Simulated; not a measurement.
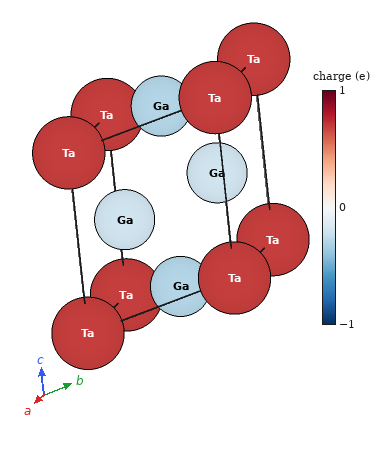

The figure gives a spheres-only picture of the atoms, viewed slightly off an axis. One simulation cell is outlined, and atoms on its boundary appear in each equivalent place. The atoms of this TaGa3 cell are coloured by their Bader charge.

Calculation details: DFT, PAW plane waves, r2SCAN; a kinetic-energy cutoff of 500 eV, Brillouin-zone sampling on an 8×8×8 mesh, Gaussian smearing of 0.12 eV, no spin polarisation.

Describe the charge distribution among the elements.

Most positive: Ta; most negative: Ga. Charges: about Ta +0.7 e; Ga -0.3 to -0.2 e.

Provenance: a structure as deposited in the Crystallography Open Database, scaled to 104.6 % of the listed volume; not relaxed. It was the input of a calculation with the program.

At this level of theory the cell isn't at rest (stretched, at -7 GPa), so its distances can differ from those at equilibrium, the more so the softer the solid.

Run time: the run behind this (4 atoms in its input) needed 54 s (wall time) on one thread of Arm Neoverse V2, with a peak memory of 0.57 GiB. The host was shared, so the time is rough. The program was a development build.
